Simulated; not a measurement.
Here is a crystal structure:

```cif
data_structure
_symmetry_space_group_name_H-M 'R 3 m :H'
_symmetry_Int_Tables_number 160
_cell_length_a 3.9990
_cell_length_b 3.9990
_cell_length_c 19.6856
_cell_angle_alpha 90.000
_cell_angle_beta 90.000
_cell_angle_gamma 120.000
_cell_volume 272.64
loop_
_atom_site_label
_atom_site_type_symbol
_atom_site_symmetry_multiplicity
_atom_site_Wyckoff_symbol
_atom_site_fract_x
_atom_site_fract_y
_atom_site_fract_z
_atom_site_occupancy
In1 In 3 a 0.33333 0.66667 0.16595 1
Ga1 Ga 3 a 0.66667 0.33333 0.33327 1
P1 P 3 a 0.66667 0.33333 0.21397 1
P2 P 3 a 0.33333 0.66667 0.03681 1
```

### What would you see if this were drawn?

Its composition is InGaP2. The structure has R3m (No. 160) symmetry and a rhombohedral (trigonal R) lattice. It has 12 atoms to the cell (3 In, 3 Ga, 6 P). The polyhedra are GaP4 tetrahedra; they share corners. Each In atom has four P in a tetrahedral arrangement at 2.49 to 2.54 Å around it. The neighbours of Ga are four P in a tetrahedral arrangement at 2.35 to 2.42 Å. P takes two kinds of site: 3a with three In and one Ga in a distorted tetrahedral arrangement (2.49 Å to In, 2.35 Å to Ga); 3a with three Ga and one In in a tetrahedral arrangement (2.42 Å to Ga, 2.54 Å to In). The bonds build a three-dimensional framework.

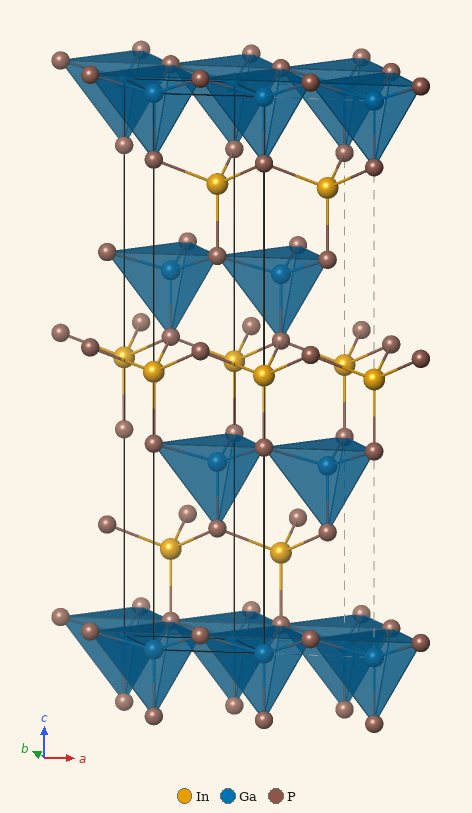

This polyhedral model is shown slightly off an axis. The solid frame is a single conventional unit cell within a 2×1×1 block. Some atoms of the next cells are drawn as well. Colours: indium orange, gallium blue, phosphorus brown.

The structure was taken from a structure listed in the Materials Project. Earlier steps of the study, as a rule a relaxation of our own, may have changed the cell and positions, so they can lie some per cent off the listed ones. It was run through an electronic-structure code as a DFT input.

Run time: a run of the calculation behind this (12 atoms in its input, 3 SCF iterations) took 64 s of wall time on one thread of AMD EPYC 9R45 (Zen 5), with a peak memory of 0.82 GiB. Launch command: `dft run input.yaml --threads 1 --pin off --max-ram 2560MiB --backend cpu --events-out ev --progress --plain --runs-dir out`. The host was shared with other jobs. The program was a development build.
